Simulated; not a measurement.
**Ta2O5: density, localisation and related maps**

The calculation's input:

```
crystal:
  lattice:
    - [6.3071566781, 0.0, 6.29297e-05]
    - [0.0, 3.8601815166, 0.0]
    - [-5.93644e-05, 0.0, 7.4838063533]
  atoms:
    - { symbol: Ta, position: [-0.0198432942, 0.0, -0.0088442796] }
    - { symbol: Ta, position: [0.0305565101, 0.0, 0.4911557027] }
    - { symbol: Ta, position: [0.5305565121, 0.0, 0.2242684618] }
    - { symbol: Ta, position: [0.4801564158, 0.0, 0.7242692212] }
    - { symbol: O, position: [-0.0419678891, 0.5, -0.0432603201] }
    - { symbol: O, position: [0.0526831125, 0.5, 0.4567401317] }
    - { symbol: O, position: [0.5526780065, 0.5, 0.2586878274] }
    - { symbol: O, position: [0.4580364845, 0.5, 0.7586897536] }
    - { symbol: O, position: [0.2553545021, 0.0, 0.1077161297] }
    - { symbol: O, position: [0.8658760808, 0.0, 0.2484885964] }
    - { symbol: O, position: [0.7553600009, 0.0, 0.6077164084] }
    - { symbol: O, position: [0.3658783899, 0.0, 0.4669427006] }
    - { symbol: O, position: [0.1448386423, 0.0, 0.7484885114] }
    - { symbol: O, position: [0.6448375259, 0.0, 0.9669421548] }
basis:
  ecutwfc: 420
kpoints:
  mp_grid: { grid: [6, 8, 4] }
hamiltonian:
  xc: pbesol
scf:
  occupations: { method: gaussian, width: 0.02 }
output:
  forces: true
  stress: true
  eigenvalues: true
  write_density: true
  write_potential: true
  elf: true
  volumetric_format: npy
relax:
  adjacent_minimum: "off"
  f_tol: 0.01
  max_steps: 30
  cell: { stress_tol: 0.1, fix: [volume] }
```

Run with:

```sh
dft run input.yaml --threads 4 --pin off --max-ram 10240MiB --backend cpu --events-out ev --progress --plain --runs-dir out
```

Below, planes, directions and counts refer to the conventional cell (a = 6.31 Å, b = 7.51 Å, c = 3.84 Å, α = 90.00°, β = 90.00°, γ = 90.00°).

The fields are those of the run's last geometry, not of the input's.

Space group Pbam; a structure from a database of computed crystals, not necessarily the ambient phase; changed on purpose from its base cell (volume × 1.06, shape and atoms relaxed); computed pressure about −10 GPa in this cell.

Theory: DFT PBEsol, scalar-relativistic, plane waves, PAW.

The density is the valence pseudo-density of a PAW calculation; it isn't the true density close to the nuclei.

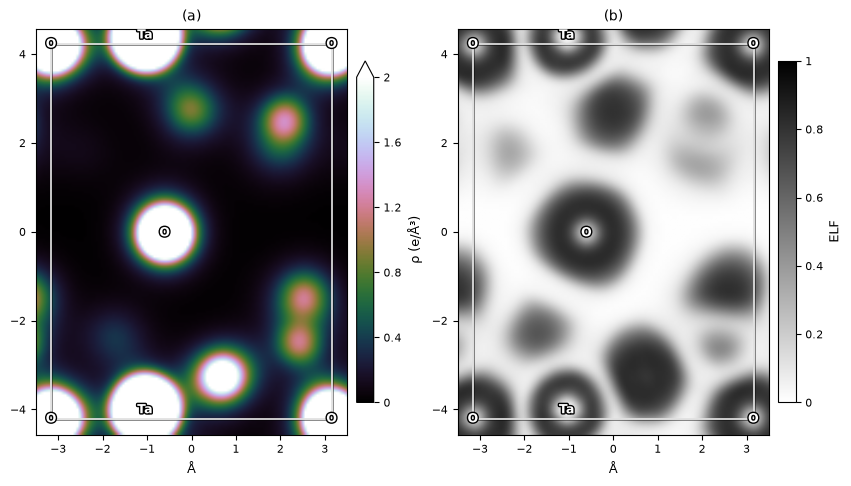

Figure 1. (a) valence electron density; (b) ELF on the (011) plane of the conventional cell.

> Read the bonding off the picture.

The plane passes through Ta and O nuclei.
Atoms just off the plane (Ta, 0.9 Å away and O, 0.5 Å away) can leave unmarked features too.
Ta–O (2.13 Å): ρ at the midpoint is about 0.62 e/Å³; the ELF peaks at about 0.85 in the valence shell of O, 0.6 Å from its nucleus, and drops to about 0.20 between the two atoms; no localised pair shows between them.
Between the atoms the lowest density in this plane is 0.01 e/Å³.
The features right at Ta lie inside the PAW spheres, where the map follows smoothed inner orbitals and isn't to be read closely.

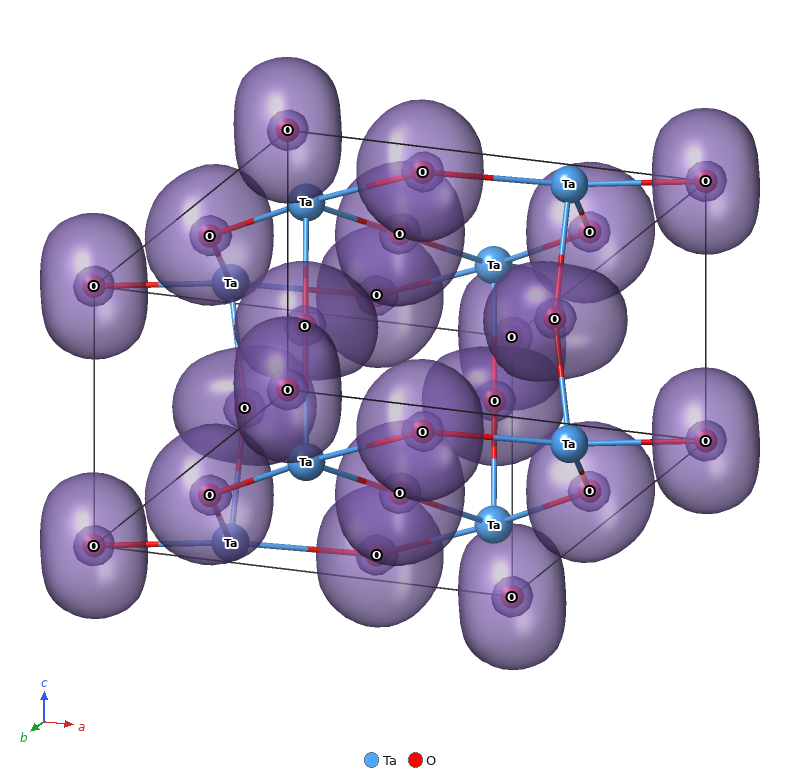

Figure 2. Isosurface of the electron localisation function at 0.6 (purple), seen at an oblique angle. Only the valence region is drawn (cores and ρ < 0.01 e/Å³ removed). Sticks mark near contacts.

> Where are the electrons localised?

The surface consists of ten regions wrapped around O (the valence shell of each), counted in one cell of 14 atoms. Regions shared between cells count once.


Ta–O (1.93 Å): the ELF peaks at about 0.80 in the valence shell of O, 0.6 Å from its nucleus, and drops to about 0.25 between the two atoms: no localised pair shows between them. Ta–O (2.02 Å): the ELF peaks at about 0.80 in the valence shell of O, 0.6 Å from its nucleus, and drops to about 0.25 between the two atoms: no shared electron pair shows on this line.

> Does the calculation give a band gap?

It is gapped, with a Kohn–Sham gap of 2.1 eV on the k-point mesh (the band edges may lie off the mesh, which would make the gap smaller).

The PBEsol fixed-volume relaxation behind this (14 atoms in its input) took 63 s (wall time) on 4 threads of virtual AMD Turin (Zen 5), with a peak memory of 1 GiB. The host was shared, so the time is rough. The program was a development build.
